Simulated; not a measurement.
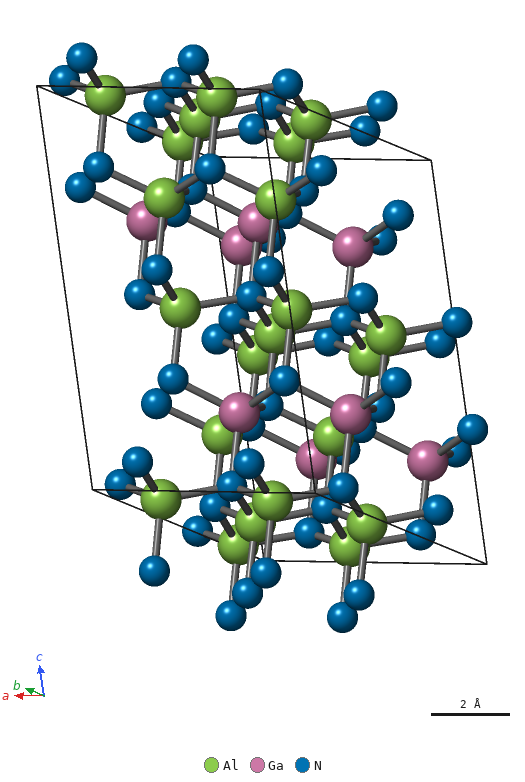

*The input geometry (ball-and-stick view of the cell of the calculation, seen at an oblique angle; bonded neighbours outside the cell are drawn too). An atom can appear more than once, as a periodic image.*

**Run report: Al$_{2}$GaN$_{3}$, single-point calculation (part 1 of 2)**

- system: Al$_{2}$GaN$_{3}$ (48 atoms in the cell)
- method: DFT PBE, scalar-relativistic, plane waves, PAW, no spin polarisation

The structure derives from a Materials Project entry.

### Log
```
Engine: dft, x86_64-unknown-linux-gnu
Pseudopotentials: kind: paw
Pseudopotential: Al, paw, valence charge 3, recommended cutoff 420 eV (normal), Al.paw
Pseudopotential: Ga, paw, valence charge 13, recommended cutoff 420 eV (normal), Ga.paw
Pseudopotential: N, paw, valence charge 5, recommended cutoff 420 eV (normal), N.paw
Functional definition: PBE
  parameter kappa = 0.804
  parameter beta = 0.06672455060314922
  exchange = pbe_x(kappa = kappa, mu = beta*pi^2/3)
  correlation = pbe_c(beta = beta)
Crystal: 48 atoms, lattice volume = 515.419 Å³
Basis set: ecut = 420 eV, 10085 PW (Γ), exchange–correlation on 90×120×144 points (8 copies of the dense FFT grid, shifted against one another)
Bands: 184, of which v1, the nominal top of the filled ones, is band 136 counted from 1 (135 counted from 0)
Symmetry: 4 space group operations
Space group: Cm (ITA 8), of the structure as read, at distance tolerance 8.0e-5 Å
k-points: 4
Non-local potential: Al, projectors of the file, l = 0: 2, l = 1: 2, l = 2: 1
Non-local potential: Ga, projectors of the file, l = 0: 2, l = 1: 2, l = 2: 3, l = 3: 1
Non-local potential: N, projectors of the file, l = 0: 2, l = 1: 2, l = 2: 1
PAW form: soft (Blöchl's): semilocal exchange-correlation on the pseudo side does not see the compensation charge
PAW one-centre angular grid: Al, 110 points (default); XC on 64 Gauss nodes
PAW one-centre angular grid: Ga, 590 points (default); XC on 64 Gauss nodes
PAW one-centre angular grid: N, 110 points (default); XC on 64 Gauss nodes
Initial density: superposition of atomic densities (neutral atoms: chi_scale 0, normalization atom), corrected by the library's trained network
Initial wavefunctions: pseudopotential atomic-orbital guess
Functional: x = pbe(κ = 0.804, μ = 0.2195149727645171), c = pbe(β = 0.06672455060314922)
SCF iter   1: F=—  HF=-48130.701790 eV  |F-HF|=—  |Δ(HF+E_count)|=         —  Δρ=1.61e-3  dr2=2.62e-2  ethr=1.77e-3  ⟨swp⟩=5.8  Hψ=3037  notcnv=0  defer=57
preconditioner: auto → Resta (q_TF=auto, 2.453 Å⁻¹)  ε∞=4.2  [insulator: Δε(μ)=3.344 eV  Ē_g=15.107 eV  σ=0.050 eV  W_gap=1.00  n_scr=132 (ndim 8)  ℏωp=27.0 eV  f_vac=0.000  D(μ)=0.00/eV (n_scr^D=0)  ε∞_Penn≈4.2]
SCF iter   2: F=—  HF=-48130.699050 eV  |F-HF|=—  |Δ(HF+E_count)|=   2.74e-3  Δρ=8.91e-4  dr2=9.69e-3  ethr=9.65e-6  ⟨swp⟩=2.0  Hψ=1200  notcnv=0  defer=103
SCF iter   3: F=—  HF=-48130.697442 eV  |F-HF|=—  |Δ(HF+E_count)|=   1.61e-3  Δρ=2.74e-4  dr2=6.71e-4  ethr=3.56e-6  ⟨swp⟩=2.2  Hψ=855  notcnv=0  defer=15
automatic band count: iteration 3 solves 158 bands in place of 184: the levels show a gap, and the empty bands left out lie too high to hold charge; the band table lists the bands solved (type scf.n_extra_bands for more)
SCF iter   4: F=—  HF=-48130.697164 eV  |F-HF|=—  |Δ(HF+E_count)|=   2.79e-4  Δρ=1.44e-4  dr2=1.00e-4  ethr=2.47e-7  ⟨swp⟩=2.0  Hψ=1111  notcnv=0  defer=15
SCF iter   5: F=—  HF=-48130.697097 eV  |F-HF|=—  |Δ(HF+E_count)|=   6.70e-5  Δρ=4.39e-5  dr2=8.58e-6  ethr=3.68e-8  ⟨swp⟩=2.0  Hψ=1109  notcnv=0  defer=15
SCF iter   6: F=—  HF=-48130.695524 eV  |F-HF|=—  |Δ(HF+E_count)|=   1.57e-3  Δρ=1.56e-5  dr2=1.16e-6  ethr=3.16e-9  ⟨swp⟩=2.0  Hψ=1111  notcnv=0  defer=15
SCF iter   7: F=-48130.695524 eV  HF=-48130.695524 eV  |F-HF|=1.68e-8  |Δ(HF+E_count)|=   4.59e-7  Δρ=3.33e-6  dr2=5.10e-8  ethr=3.68e-11  ⟨swp⟩=8.2  Hψ=2561  notcnv=0
SCF 1 converged in 7 iterations: F = -48130.695524 eV  dr2 = 5.10e-8
  greatest PAW one-centre occupation: 0.995 electrons in one spin orbital (limit 2), on the Ga atom at site 23 (counted from 0), in its partial waves of l = 2
SCF converged after 7 iterations
Free energy (F): -48130.695524 eV
Harris-Foulkes:  -48130.695524 eV  (|F-HF|=1.68e-8)
Internal energy: -48130.695524 eV  (E = F + TS)
E sigma→0 (E₀):  -48130.695524 eV
Fermi energy:    9.746175 eV
--- Per-component energies (eV) ---
  E_band       = 121.425362
  E_kinetic    = 4533.287479
  E_local      = -23528.163775  (includes V_loc(G=0)·N_el)
  E_nonlocal   = 4682.924707
  E_hartree    = 10554.343435
  E_xc         = -2661.337912
  E_vxc        = -2802.733210  (∫ρ·V_xc dr)
  E_paw        = -26486.460202  (= ΣΔE_a)
  E_vpaw       = -3872.589244  (= ΣTr[D̂ρ^β])
  E_aug_tail   = 0.001754  (compensation charges beyond the density's cutoff)
  E_ewald      = -15225.291011
  E_smearing   = -0.000000  (= −TS)
  E_closure    = 0.000000  (closes the sum)
  Σ components = -48130.695524   (vs F -48130.695524, Δ=0.00e0)
--- Forces (eV/Å), atoms counted from 1 ---
  atom   1  Al    -0.00007955    -0.00672124     0.00269142
  atom   2  Al    -0.00007955    -0.00672124     0.00269142
  atom   3  Al    -0.00007955    -0.00672124     0.00269142
  atom   4  Al    -0.00007955    -0.00672124     0.00269142
  atom   5  Al     0.00512180     0.01056107    -0.01588142
  atom   6  Al     0.00512180     0.01056107    -0.01588142
  atom   7  Al     0.00512180     0.01056107    -0.01588142
  atom   8  Al     0.00512180     0.01056107    -0.01588142
  atom   9  Al     0.02487635     0.00900913     0.01093608
  atom  10  Al     0.02487635     0.00900913     0.01093608
  atom  11  Al     0.02487635     0.00900913     0.01093608
  atom  12  Al     0.02487635     0.00900913     0.01093608
  atom  13  Al    -0.01078454     0.00765917     0.00462549
  atom  14  Al    -0.01078454     0.00765917     0.00462549
  atom  15  Al    -0.01078454     0.00765917     0.00462549
  atom  16  Al    -0.01078454     0.00765917     0.00462549
  atom  17  Ga    -0.00145251    -0.00574804     0.00927581
  atom  18  Ga    -0.00145251    -0.00574804     0.00927581
  atom  19  Ga    -0.00145251    -0.00574804     0.00927581
  atom  20  Ga    -0.00145251    -0.00574804     0.00927581
  atom  21  Ga    -0.00914021    -0.00737553    -0.00487270
  atom  22  Ga    -0.00914021    -0.00737553    -0.00487270
  atom  23  Ga    -0.00914021    -0.00737553    -0.00487270
  atom  24  Ga    -0.00914021    -0.00737553    -0.00487270
  atom  25  N     -0.00634061    -0.03107793     0.00939639
  atom  26  N     -0.00634061    -0.03107793     0.00939639
  atom  27  N     -0.00634061    -0.03107793     0.00939639
  atom  28  N     -0.00634061    -0.03107793     0.00939639
  atom  29  N     -0.00114857    -0.03772826     0.02763580
  atom  30  N     -0.00114857    -0.03772826     0.02763580
  atom  31  N     -0.00114857    -0.03772826     0.02763580
  atom  32  N     -0.00114857    -0.03772826     0.02763580
  atom  33  N     -0.00437013    -0.03319523     0.01173438
  atom  34  N     -0.00437013    -0.03319523     0.01173438
  atom  35  N     -0.00437013    -0.03319523     0.01173438
  atom  36  N     -0.00437013    -0.03319523     0.01173438
  atom  37  N      0.00064291     0.03136609    -0.02520572
  atom  38  N      0.00064291     0.03136609    -0.02520572
  atom  39  N      0.00064291     0.03136609    -0.02520572
  atom  40  N      0.00064291     0.03136609    -0.02520572
  atom  41  N      0.01863851     0.03321227    -0.01069165
  atom  42  N      0.01863851     0.03321227    -0.01069165
  atom  43  N      0.01863851     0.03321227    -0.01069165
  atom  44  N      0.01863851     0.03321227    -0.01069165
  atom  45  N     -0.01594358     0.03003980    -0.01965176
  atom  46  N     -0.01594358     0.03003980    -0.01965176
  atom  47  N     -0.01594358     0.03003980    -0.01965176
  atom  48  N     -0.01594358     0.03003980    -0.01965176
  max |Σ_I F_I| component: 7.95e-5 eV/Å
--- Band table (eV) ---
  k-point 0: bands = ["-7.3944", "-6.8348", "-6.5335", "-6.4759", "-6.4592", "-6.4140", "-6.4140", "-6.1781", "-6.1699", "-6.1699", "-6.1492", "-5.9408", "-5.8457", "-5.7892", "-5.7716", "-5.7716", "-5.6515", "-5.6515", "-5.5757", "-5.5757", "-5.3973", "-5.3523", "-4.9636", "-4.9636", "-4.9283", "-4.9281", "-4.8633", "-4.8633", "-4.8607", "-4.8489", "-4.8453", "-4.8449", "-4.8315", "-4.8315", "-4.8161", "-4.8161", "-4.7710", "-4.7659", "-4.7344", "-4.7344", "-4.7194", "-4.7192", "-4.6954", "-4.6894", "-4.6890", "-4.6859", "-4.6859", "-4.6731", "-4.5691", "-4.3303", "-4.3303", "-4.1951", "-4.1951", "-4.1388", "-4.0611", "-3.9276", "-3.9276", "-3.9214", "-3.8052", "-3.6429", "-3.5328", "-3.5328", "-3.3348", "-3.3348", "1.6858", "1.8790", "1.8790", "2.2880", "2.2880", "2.5031", "2.7568", "2.7747", "2.7747", "2.9445", "2.9492", "2.9519", "2.9519", "3.0942", "3.0942", "3.6329", "3.6984", "3.6984", "3.7049", "3.7990", "3.8522", "4.3056", "4.4961", "4.4961", "4.5400", "4.6106", "4.9598", "5.0090", "5.0090", "5.1248", "5.1248", "5.2798", "5.2798", "5.3206", "5.3603", "5.5888", "5.5888", "5.9825", "5.9825", "6.0770", "6.2170", "6.3262", "6.3768", "6.4136", "6.4136", "6.4931", "6.4931", "6.5614", "6.5614", "6.7244", "6.7244", "6.8751", "6.9252", "7.0527", "7.0527", "7.0591", "7.0807", "7.0807", "7.1063", "7.1313", "7.1569", "7.2188", "7.2246", "7.2516", "7.3254", "7.3699", "7.4526", "7.8126", "7.8886", "8.0083", "8.0580", "8.0813", "11.4111", "12.8481", "12.8481", "13.2463", "13.2552", "13.3505", "13.5094", "13.7436", "13.7436", "13.7916", "13.7988", "13.7988", "13.8932", "13.8932", "13.9700", "14.0541", "14.1515", "14.3380", "14.4109", "14.4109", "14.7097", "14.8260"]
```

Time and hardware: the run behind this (48 atoms in its input) took 3.8 s of wall time on 4 threads of Intel Xeon Platinum 8488C (Sapphire Rapids), with a peak memory of 2 GiB. Launch command: `dft run input.yaml --threads 4 --pin off --max-ram 10240MiB --backend cpu --events-out ev --progress --plain --runs-dir out`. The host was shared, so the time is rough. The program was a development build.
